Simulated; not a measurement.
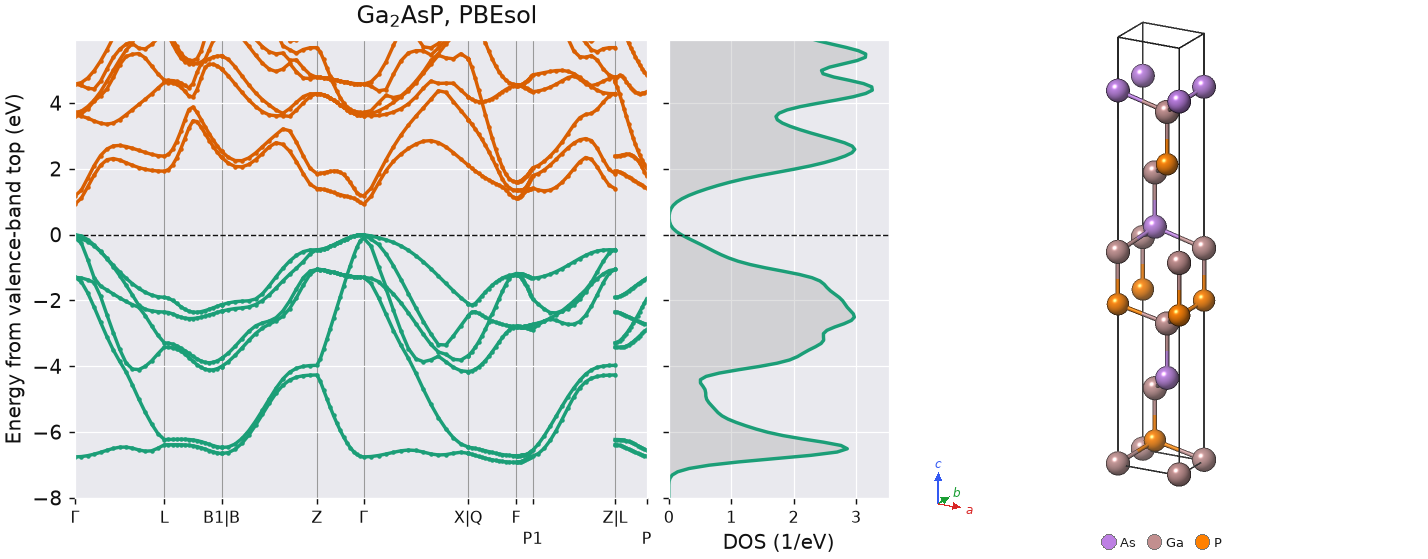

What does this figure show?

Band structure and density of states of Ga2AsP, space group R3m (No. 160), 4 atoms in the primitive cell (a = 3.930 Å, c = 19.252 Å (hexagonal axes)), beside the structure. Computed with an electronic-structure code: PBEsol, built-in PAW, no spin polarisation, no spin-orbit coupling, 8×8×8 k mesh, 420 eV cutoff. Energies are counted from the top of the valence band. The DOS curve is built from the levels of the k mesh with Gaussians 0.55 eV wide, which also blur the band edges; ripples of that width can come from the mesh.

A semiconductor. The gap along this path is 0.93 eV and direct: both edges lie at Γ. Two bands meet at the valence-band top at Γ: it is doubly degenerate (spin aside). The next level lies only 0.10 eV lower. The top valence band spans 2.4 eV and the lowest conduction band 2.5 eV. The direct gaps are 0.93 eV at Γ, 1.86 eV at Z and 2.74 eV at P1.

Spin-orbit coupling is left out, which matters for As. The PAW data sets were made with another functional. LDA, GGA and most meta-GGA functionals understate gaps. The cell comes from a database of computed structures, and whether it is the stable form of this composition wasn't checked. In reduced coordinates of the cell that was run, L is (0.5, 0, 0), B1 is (0.5, 0.188, −0.188), B is (0.812, 0.5, 0.188), Z is (0.5, 0.5, 0.5), X is (0.344, 0, −0.344), Q is (0.656, 0.344, 0), F is (0.5, 0.5, 0), P1 is (0.656, 0.656, 0.188) and P is (0.812, 0.344, 0.344).

Timing: the PBEsol band structure behind this (4 atoms in its input) took 11 s (wall time) on 2 threads of AMD EPYC 9R45 (Zen 5), with a peak memory of 0.56 GiB. Launch command: `dft run input.yaml --threads 2 --pin off --max-ram 5632MiB --backend cpu --events-out ev --progress --plain --runs-dir out`. The host was shared, and the program was a development build.
